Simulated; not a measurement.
The coordinates of a crystal:

```
Gd Mg
1.0
     7.27001    0.00000    0.00000
     0.00000    7.27001    0.00000
     0.00000    0.00000    7.27001
Gd Mg
4 12
Direct
  0.00000 0.00000 0.00000
  0.00000 0.50000 0.50000
  0.50000 0.00000 0.50000
  0.50000 0.50000 0.00000
  0.50000 0.00000 0.00000
  0.25000 0.75000 0.75000
  0.25000 0.75000 0.25000
  0.50000 0.50000 0.50000
  0.25000 0.25000 0.25000
  0.25000 0.25000 0.75000
  0.00000 0.00000 0.50000
  0.75000 0.75000 0.25000
  0.75000 0.75000 0.75000
  0.00000 0.50000 0.00000
  0.75000 0.25000 0.75000
  0.75000 0.25000 0.25000
```

### Interpret the file: composition, symmetry and coordination.

Formula: GdMg₃. Symmetry: Fm-3m (No. 225), face-centred cubic lattice. It belongs to the family called D0₃ (BiF₃ or Fe₃Al type). In the cell are 4 Gd, 12 Mg, which makes 4 formula units. Each Gd has eight Mg in a cubic arrangement at 3.15 Å. Mg takes two kinds of site: 4b with eight Mg in a cubic arrangement at 3.15 Å; 8c with four Gd and four Mg in a cubic arrangement (3.15 Å to Gd, 3.15 Å to Mg). The bonds build a three-dimensional framework.

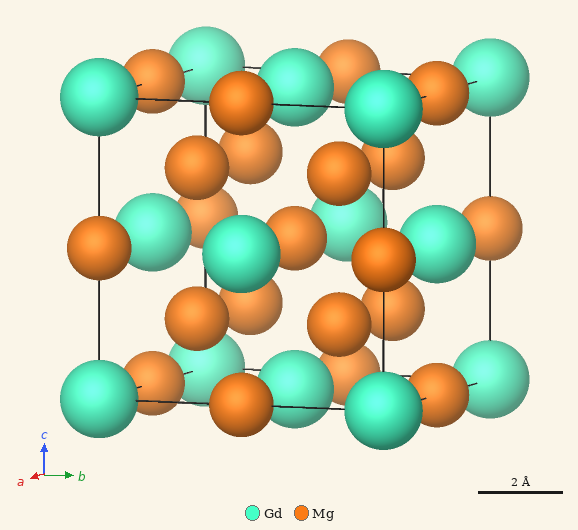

Spheres-only drawing of the structure, looking slightly off an axis. The conventional unit cell is outlined; an atom on or near a face, edge or corner is repeated at each equivalent position. Colours: gadolinium teal, magnesium orange.

The geometry is that of a structure as deposited in the Crystallography Open Database, scaled to 98.4 % of the listed volume, without relaxation. An electronic-structure calculation with the program was run on it.

Time and hardware: the run behind this (8 atoms in its input) took 2.3 min (wall time) on one thread (processor not recorded). The program was a development build.
